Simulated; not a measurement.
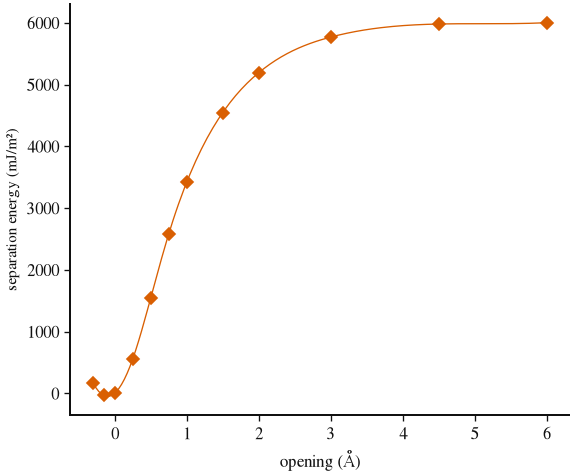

The plot gives the computed separation energy against opening for W, space group Fm-3m (No. 225).

The given structure:
```
CELL_PARAMETERS angstrom
2.03000 -2.03000 0.00000
2.03000 0.00000 -2.03000
8.12000 8.12000 8.12000
ATOMIC_POSITIONS crystal
W 0.66667 0.66667 0.08332
W 0.00000 0.00000 0.91665
W 0.33333 0.33333 0.24998
W 0.66667 0.66667 0.58332
W 0.00000 0.00000 0.41665
W 0.33333 0.33333 0.74998
```

Calculation: rigid opening of a crystal across a plane by lengthening cell vector c along the normal, one cut a cell, unrelaxed, by plane-wave density functional theory with PAW datasets, free energies less that of the undisturbed cell; scalar-relativistic. Level: r2SCAN, no spin polarisation.

- wave cutoff: 500 eV
- k mesh: 19×19×4
- occupations: Gaussian
- smearing width: 0.15 eV
- k shift: (0, 0, 0) (mesh steps)
- start: as given
- height of the cut: 0 (fraction of cell vector c)

From this curve and the settings, what does the calculation give for the traction at the same points?

The traction goes from −26.43 GPa at opening −0.30 Å to 0.03 GPa at 6.00 Å, not monotonically, with a high of 42.75 GPa at 0.50 Å.

```
opening (Å)  traction (GPa)
      -0.30          -26.43
      -0.15           -3.70
       0.00            9.07
       0.25           33.45
       0.50           42.75
       0.75           38.41
       1.00           29.08
       1.50           16.98
       2.00            9.59
       3.00            3.14
       4.50            0.40
       6.00            0.03
```

Caveats: reference crystal is not relaxed.

Time and hardware: 12 of the runs behind this (r2SCAN single point; inputs of 6 atoms) needed 33 to 53 s of wall time each (median 42 s), on 2 threads of Arm Neoverse V2. Launch command: `dft run input.yaml --threads 2 --pin off --max-ram 5120MiB --backend cpu --events-out ev --progress --plain --runs-dir out`. The hosts were shared, and the program was a development build.
